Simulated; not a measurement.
Consider this structure.

```
CELL_PARAMETERS angstrom
4.09045 0.00000 0.00000
0.00000 4.02955 0.00000
0.00000 0.00000 4.06000
ATOMIC_POSITIONS crystal
Ti 0.00000 0.00000 0.00000
Ti 0.50000 0.50000 0.00000
Ti 0.50000 0.00000 0.50000
Ti 0.00000 0.50000 0.50000
```

> What crystal do these data define?

The element is titanium. Strictly the space group is Fmmm (No. 69, within 0.01 Å). It is a distorted form of a face-centred cubic structure, space group Fm-3m (No. 225) within 0.25 Å: face-centred cubic (Cu type). The cell holds four atoms. The neighbours of Ti are twelve Ti in a cuboctahedral arrangement at 2.86 to 2.88 Å. The bonds build a three-dimensional framework.

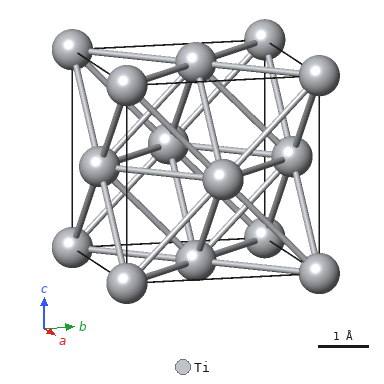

Drawn in the ball-and-stick manner and seen slightly off an axis. One drawn cell (a repeat of the simulation cell) is framed, with atoms on its boundary repeated.

The model was built from a structure as deposited in the Crystallography Open Database. The cell was then strained or its atoms displaced on purpose. A calculation with the program used it as input.

At this level of theory the run's own cell isn't at rest (compressed, at 4 GPa), so its distances can differ from those at equilibrium, the more so the softer the solid.

Timing: the r2SCAN single point behind this took 55 s of wall time on one thread of Intel Xeon at 2.5 GHz (Skylake/Cascade Lake), with a peak memory of 0.62 GiB. Launch command: `dft run input.yaml --threads 1 --pin off --max-ram 2560MiB --backend cpu --events-out ev --progress --plain --runs-dir out`. The host was shared, and the program was a development build.
